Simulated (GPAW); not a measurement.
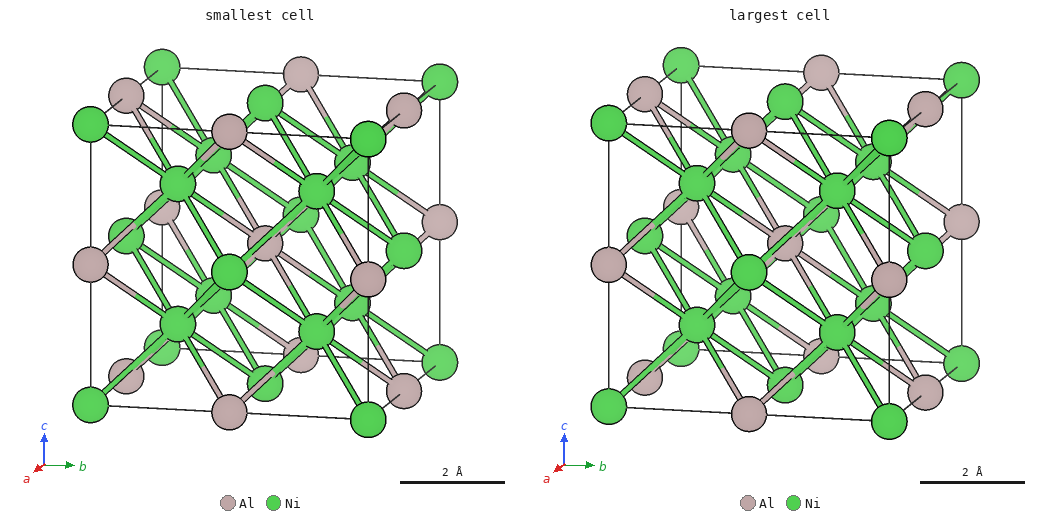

AlNi₃, D0₃ (BiF₃ or Fe₃Al type), space group Fm-3m (No. 225), relaxed (cell and atoms, zero pressure) with five choices of dispersion term on top of PBEsol; the smallest and the largest of the relaxed conventional cells are drawn to one scale (sticks follow a distance rule). The start was a structure listed in the Materials Project. It needn't be the stable form of this composition.

Alike in all runs: GPAW 26.7.0; functional PBEsol; potentials PAW data sets generated in the run's folder for this functional; cutoff 600 eV; k mesh 6 × 6 × 6 on the run's cell of 4 atoms; occupations fermi-dirac, width 0.05 eV; collinear spin, ferromagnetic start; no spin-orbit coupling. All runs are metallic.

| level | volume (Å³/atom) | a (Å) |
| --- | --- | --- |
| D3(BJ)-ATM | 10.82 | 5.573 |
| D4 | 10.89 | 5.585 |
| D3 | 10.76 | 5.562 |
| D3(BJ) | 10.74 | 5.560 |
| none | ? | ? |

Fill in the row of none.

Answer. Volume 11.07 Å³/atom; a 5.616 Å. That is the largest volume of all.

Order the levels by the relaxed volume, smallest first.

Answer. D3(BJ) (10.74 Å³/atom), D3 (10.76 Å³/atom), D3(BJ)-ATM (10.82 Å³/atom), D4 (10.89 Å³/atom), none (11.07 Å³/atom). Rows within a few tenths of a per cent can't be told apart.

Caveat: each step starts from the last one's moments, so a moment once lost doesn't come back; the grids may change between steps; pairwise dispersion terms can overbind metals strongly.

Timing: 5 timed runs behind this (inputs of 4 atoms) took 3.3 to 5.9 min of wall time each (median 3.5 min), on one thread of Arm Neoverse V1. Among them: PBEsol cell relaxation, 3.3 min; PBEsol+D3 cell relaxation, 3.4 min; PBEsol+D3(BJ) cell relaxation, 3.5 min; PBEsol+D4 cell relaxation, 5.9 min. This isn't a like-for-like benchmark. The hosts were shared with other jobs.
